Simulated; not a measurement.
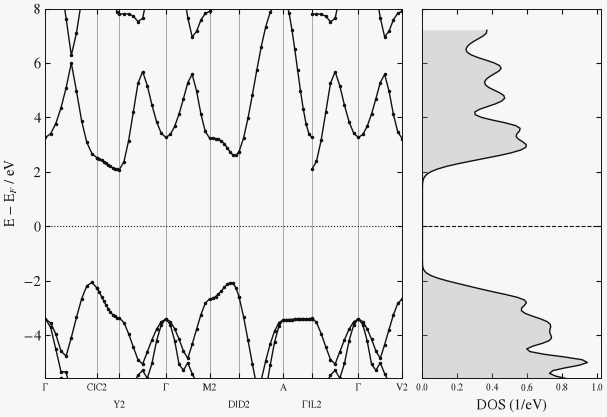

Band structure and density of states. Energies are counted from the Fermi level. The DOS curve is built from the levels of the k mesh with Gaussians 0.55 eV wide, which also blur the band edges; ripples of that width can come from the mesh.

Question: Which system does the plot belong to?
A. BN, space group Cm (No. 8), 2 atoms in the primitive cell, relaxed with r2SCAN+rVV10 (a = 2.500 Å, c = 9.760 Å (hexagonal axes)); PBE
B. rocksalt HfN, space group Fm-3m (No. 225), 2 atoms in the primitive cell (cubic a = 4.512 Å); PBEsol
C. YSi, space group Cmcm, 4 atoms in the primitive cell (a = 5.70 Å, b = 5.70 Å, c = 3.83 Å, α = 90.00°, β = 90.00°, γ = 135.84°); revPBE

Answer: A. The bands leave a gap. The gap along this path is 4.14 eV and indirect, from the valence-band top between Γ and C to the conduction-band bottom at Y2; the smallest direct gap is 4.71 eV, between M2 and D. The direct gaps are 5.45 eV at Y2, 5.89 eV at V2 and 6.67 eV at Γ. Within the window shown, the tallest peak of the filled states lies 2.9 eV under the valence-band top, at about 0.94 states per eV and cell.

Computed with an electronic-structure code: PBE, built-in PAW set, no spin polarisation, no spin-orbit coupling, 12×12×12 k mesh, 420 eV cutoff.

LDA, GGA and most meta-GGA functionals understate gaps. The cell is at 5 GPa in this functional. The usual form of BN is layered hexagonal.

Wall times: PBEsol band structure (2 atoms), 2 s on 2 threads of Intel Xeon Platinum 8259CL (Skylake/Cascade Lake); revPBE band structure (4 atoms), 6 s on 2 threads of Intel Xeon Platinum 8488C (Sapphire Rapids); PBE band structure (2 atoms), 15 s on 2 threads of Arm Neoverse N1. Each time covers all that its run computed. The hosts were shared, so the times are rough. The program was a development build.
